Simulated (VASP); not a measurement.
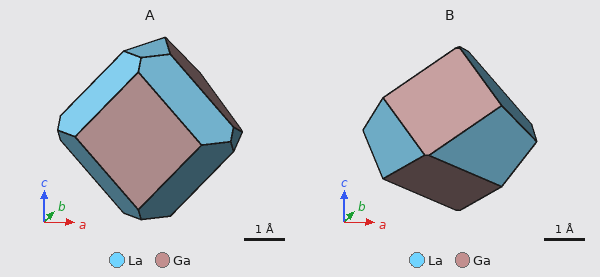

Computed Voronoi cells of the 2 sites of this structure, drawn to one scale and in one orientation; each face has the colour of the neighbour behind it.

LaGa, space group Cmcm (No. 63), a = 4.590 Å, b = 11.444 Å, c = 4.257 Å, α = 90.00°, β = 90.00°, γ = 90.00°

```
site  Wyckoff       x       y       z
  La       4c  0.5000  0.3605  0.7500
  Ga       4c  0.5000  0.0672  0.7500
```

Source: a cell listed in the Materials Project, as set up for an electronic-structure calculation.

Which cell belongs to which site?

Answer. A is La (15 faces above 1 % of the solid angle, 31.7 Å³, mostly facing Ga); B is Ga (9 faces above 1 % of the solid angle, 24.2 Å³, mostly facing La).

The PBE single point behind this (4 atoms in its input) took 9.7 min of wall time on one MPI rank of AMD EPYC 7571. Command: `mpirun -np 1 vasp_std > vasp.out`. The host was shared, so the time is rough.
